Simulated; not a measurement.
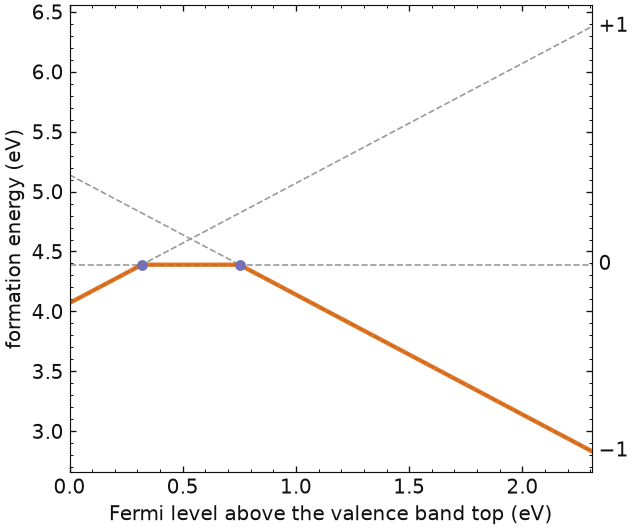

Calculation: charge states of a point defect in a periodic supercell, each relaxed, energies over the elements' standard states with the Fermi level at the host's valence band top, point-charge and potential alignment terms added, no band filling term, levels over that top; plane waves with PAW datasets; energies extrapolated to zero smearing. Level: PBE, allowed.

host atoms in supercell 48; wave cutoff 420 eV; k mesh 2×2×2; occupations Gaussian; smearing width 0.01 eV; k shift (0.5, 0.5, 0.5) (mesh steps); start displacement 0 Å; defect kind substitution; removed element Si; added element Ni; defect place (0.3333, 0.6667, 0.4996) (fraction of the host cell vector); host gap 2.307 eV; static dielectric xx yy zz (10.21, 10.21, 11.38).

Cell as given: a = 3.092 Å, b = 3.092 Å, c = 5.074 Å, α = 90.00°, β = 90.00°, γ = 120.00°; 4 atoms.

Formation energy of each charge state against the Fermi level for substitution (removed Si, added Ni) in SiC. The thick line follows the lowest charge state; the axis spans the host's computed gap.

The stable charge changes at 0.32 eV (+1/0) and 0.75 eV (0/−1) above the valence band top. Of the charges run, the lowest is +1 at the valence band top, −1 at mid-gap and −1 at the conduction band bottom, 2.31 eV higher. With the Fermi level at mid-gap the formation energy is 4.0 eV against the elements' standard states.

Limits of the calculation: a crossing between the sampled k points may be missed; charged cell in a neutralising background; coarse k mesh; potential alignment in doubt; small supercell; symmetry that the supercell leaves at the site kept.

Wall-clock times with 48 atoms in the input: PBE single point, 2.6 s on 4 threads of AMD EPYC 9R14 (Zen 4); PBE relaxation (3 runs), 45 to 53 s each on 4 threads (processor not recorded). Launch command: `dft run input.yaml --threads 4 --pin off --max-ram 6144MiB --backend cpu --events-out ev --progress --plain --runs-dir out`. This isn't a like-for-like benchmark. Some machines were shared with other jobs. The program was a development build.
